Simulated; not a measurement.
Single-point calculation of Si4C4O (part 3 of 3)

Continued. System: Si4C4O (slab, 9 atoms in the cell). Method: DFT PBEsol, scalar-relativistic, plane waves, PAW, PAW set soft_1, spin-polarised; cutoff 420 eV, 9×6×1 k-mesh, Gaussian smearing of 0.05 eV, collinear spins. The structure derives from an entry of the Crystallography Open Database.

Geometry of the input (Å; fractional positions):
```
3.0807  0.0000  0.0000
0.0000  4.3568  0.0000
0.0000  0.0000  21.6130
Si 0.5000  0.5000  0.1851
C  0.0000  0.2500  0.1851
Si 0.0000  0.0000  0.2563
C  0.5000  0.7500  0.2563
Si 0.5000  0.4973  0.3303
C  0.0000  0.2558  0.3290
Si 0.0000  0.9499  0.3872
C  0.5000  0.7538  0.3985
O  1.0000  1.2538  0.5128
```

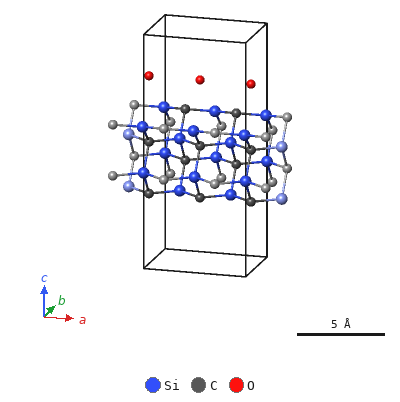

Figure 1. The structure as given in the input (ball-and-stick view of the 2 × 1 repeat of the cell, with the vacuum cut short, seen slightly off an axis; neighbours outside the cell are drawn fainter). An atom can appear more than once, as a periodic image.

Output, continued:
```
Per-site moments (μB) at R_I (Å): [(-0.012209081607304169, 0.7782017913803606), (0.0950625831527666, 0.7782017913803606), (0.0005804646613853896, 0.7782017913803606), (0.012920027938075177, 0.7782017913803606), (-0.0008789918293989123, 0.763350069412551), (0.012093604239215182, 0.7562685507096517), (-0.004125502668130988, 0.7334788989835032), (0.058965835397562394, 0.7334788989835032), (1.7529297648882147, 1.2454349143356698)]
Free energy (F): -4024.500418 eV
Harris-Foulkes:  -4024.500418 eV  (|F-HF|=5.04e-8)
Internal energy: -4024.496472 eV  (E = F + TS)
E sigma→0 (E₀):  -4024.498445 eV
Entropy (-TS):   -0.003946 eV (-0.438 meV/atom)
Fermi energy:    -1.529277 eV
Dipole field:    D = -0.125823 V/Å  (p = -0.201713 e·Å, saw-weighted, corrected)
Work function:   Φ+ = 7.7978 eV   Φ− = 5.0784 eV
Levels:          The Fermi level and band energies are counted from a zero that moves with the ramp; work functions are not
--- Per-component energies (eV) ---
  E_band       = -287.829789
  E_kinetic    = 675.551964
  E_local      = -14569.755254  (includes V_loc(G=0)·N_el)
  E_nonlocal   = 236.728354
  E_hartree    = 6980.074972
  E_xc         = -479.379548
  E_vxc        = -510.463757  (∫ρ·V_xc dr)
  E_paw        = -2529.659620  (= ΣΔE_a)
  E_vpaw       = -77.685841  (= ΣTr[D̂ρ^β])
  E_aug_tail   = 0.000899  (compensation charges beyond the density's cutoff)
  E_efield     = 0.012690  (sawtooth field / dipole correction)
  E_vefield    = -2.343956  (∫n·V_field dr)
  E_ewald      = 5661.683139
  E_core_change = 0.245933  (= ΣΔE_core)
  E_smearing   = -0.003946  (= −TS)
  E_closure    = 0.000000  (closes the sum)
  Σ components = -4024.500418   (vs F -4024.500418, Δ=0.00e0)
--- Forces (eV/Å), atoms counted from 1 ---
  atom   1  Si     0.00000000    -2.58760646     1.79862658
  atom   2  C      0.00000000     1.83255814    -0.40435764
  atom   3  Si     0.00000000     0.35236889    -0.93342049
  atom   4  C      0.00000000     0.59539587    -0.42671891
  atom   5  Si     0.00000000    -0.14468200     0.27653537
  atom   6  C      0.00000000    -0.13867885    -0.42859976
  atom   7  Si     0.00000000     0.60052823     1.62512179
  atom   8  C      0.00000000    -0.27695146    -0.59551047
  atom   9  O      0.00000000    -0.23297730    -0.91158060
  max |Σ_I F_I| component: 9.59e-5 eV/Å
--- Band table (eV; the first three rows and the last of 40) ---
  k-point 0 ↑: bands = ["-19.0551", "-16.9743", "-15.1310", "-12.8563", "-12.2361", "-9.4682", "-8.1621", "-6.7399", "-6.2293", "-5.1044", "-5.0237", "-4.7919", "-4.4260", "-3.8936", "-3.8184", "-3.3340", "-2.7429", "-2.7107", "-2.0853", "-1.7410", "-0.2366", "0.3204", "2.3382", "2.5161", "3.1287", "4.1507", "4.8668", "5.0809", "5.3266"]
  k-point 1 ↑: bands = ["-19.0531", "-16.7979", "-14.9865", "-13.1140", "-12.8206", "-8.8767", "-8.7347", "-6.8032", "-5.5992", "-5.0024", "-4.8913", "-4.7916", "-4.4895", "-3.8709", "-3.7648", "-3.3300", "-2.8299", "-2.3189", "-2.2813", "-2.0217", "-0.2185", "0.5694", "2.3047", "2.6687", "3.3440", "4.2323", "4.6438", "4.9792", "5.5439"]
  k-point 2 ↑: bands = ["-19.0490", "-16.2764", "-14.5909", "-14.2660", "-13.2721", "-9.2352", "-8.4080", "-6.9091", "-5.2300", "-4.8680", "-4.5124", "-4.4516", "-4.0055", "-3.8586", "-3.5939", "-3.3156", "-3.2458", "-2.6249", "-2.2693", "-1.8146", "-0.4983", "1.2208", "2.2140", "3.2328", "3.8065", "4.2470", "4.4039", "5.2602", "5.7250"]
  k-point 19 ↓: bands = ["-15.7796", "-13.5872", "-13.4951", "-12.2818", "-11.8359", "-10.2992", "-9.8434", "-8.9074", "-8.6626", "-6.3652", "-6.0982", "-5.3188", "-4.8891", "-3.9681", "-3.6403", "-1.9427", "-1.8703", "-1.6331", "-1.4961", "-0.8002", "-0.6379", "0.9543", "3.5525", "3.8654", "4.1202", "4.5687", "4.9437", "5.2721", "5.4809"]
--- Löwdin populations: 9 sites ---
  site symbol       q [e]    m [muB]
     0     Si      3.0801    -0.0819
     1      C      4.8205     0.1893
     2     Si      3.0117    -0.0066
     3      C      4.8886     0.0212
     4     Si      2.9964    -0.0083
     5      C      4.9276     0.0207
     6     Si      2.8866    -0.0536
     7      C      4.8417     0.1108
     8      O      6.1048     1.8077
  spilling = 0.011633 (of n_electrons = 38.000000)
```

File populations.tsv:
```
# site	symbol	l	j	q_up	q_dn
# orbitals = lowdin
# n_electrons = 38.000000
# spilling = 0.011633
0	Si	0_3S	-	0.544726	0.559351
0	Si	1_3P	-	0.954400	1.021659
1	C	0_2S	-	0.630033	0.611452
1	C	1_2P	-	1.874836	1.704145
2	Si	0_3S	-	0.480248	0.482162
2	Si	1_3P	-	1.022285	1.026959
3	C	0_2S	-	0.593759	0.592455
3	C	1_2P	-	1.861145	1.841207
4	Si	0_3S	-	0.469813	0.472612
4	Si	1_3P	-	1.024244	1.029709
5	C	0_2S	-	0.579089	0.577967
5	C	1_2P	-	1.895081	1.875512
6	Si	0_3S	-	0.485596	0.492146
6	Si	1_3P	-	0.930906	0.977918
7	C	0_2S	-	0.607556	0.593176
7	C	1_2P	-	1.868716	1.772288
8	O	0_2S	-	0.996276	0.994079
8	O	1_2P	-	2.959944	1.154485
```

Results in brief:

- outcome: converged
- electrons treated: 38
- free energy: −4024.5004 eV
- work function, top face: 7.80 eV
- work function, bottom face: 5.08 eV
- Fermi energy: −1.529 eV
- gap on the k-point mesh: none (metallic)
- net moment of the cell: 2.00 μB
- integrated absolute moment: 2.26 μB
- work function (upper face): 7.80 eV
- largest force (length of the vector): 3.151 eV/Å
- hardware: 1 thread of Arm Neoverse N1, 24 GiB of memory available, shared host
- wall time: 2.9 min
- peak memory: 0.6 GiB

Remarks:

The program warns: the PAW datasets were made with another functional; the exchange-correlation potential is rough where the density is thin.
